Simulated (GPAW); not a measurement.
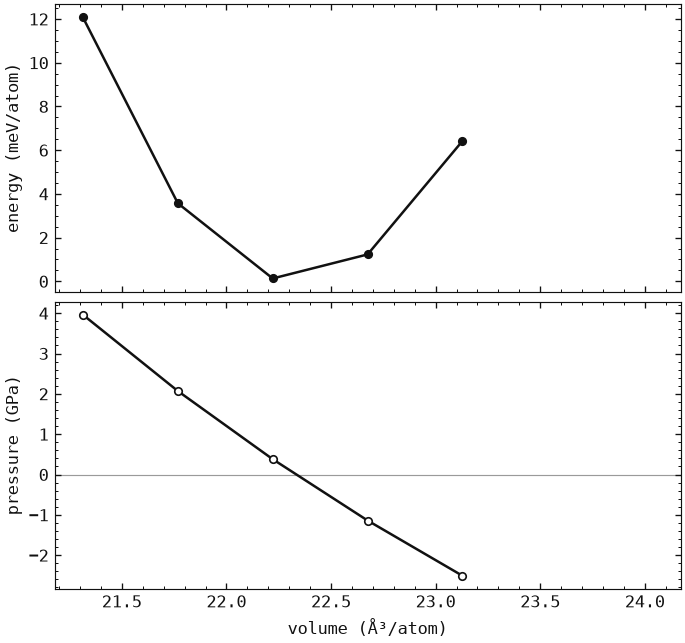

The picture above shows the energy and pressure against volume for AlAs, space group F-43m (No. 216).

Cell as given: a = 4.003 Å, b = 4.003 Å, c = 4.003 Å, α = 60.00°, β = 60.00°, γ = 60.00°; 2 atoms.

Computed with GPAW 26.7.0: PAW DFT in plane waves, on a grid or in atomic orbitals, no spin polarisation; energies at scaled volumes of the given cell, shape and fractions fixed, counted from the fit's minimum, third-order Birch-Murnaghan fit. Level: PBEsol with D3(BJ).

| setting | value |
| --- | --- |
| k mesh | 8×8×8 |
| occupations | Fermi–Dirac |
| smearing width | 0.05 eV |
| potentials | PAW data sets made by gpaw setup for the functional |
| wave cutoff | 600 eV |
| program settings | basis pw |

The points at volume 23.58 Å³/atom and 24.04 Å³/atom are left out of the plot. What values does the calculation give there?

```json
{"volume (Å³/atom)": "23.58", "energy (meV/atom)": "15.27", "pressure (GPa)": "-3.74"}
{"volume (Å³/atom)": "24.04", "energy (meV/atom)": "27.43", "pressure (GPa)": "-4.84"}
```

Cost: the PBEsol+D3(BJ) equation of state behind this (2 atoms in its input) took 40 s of wall time on one thread of AMD EPYC 9R14 (Zen 4). The host was shared, so the time is rough.
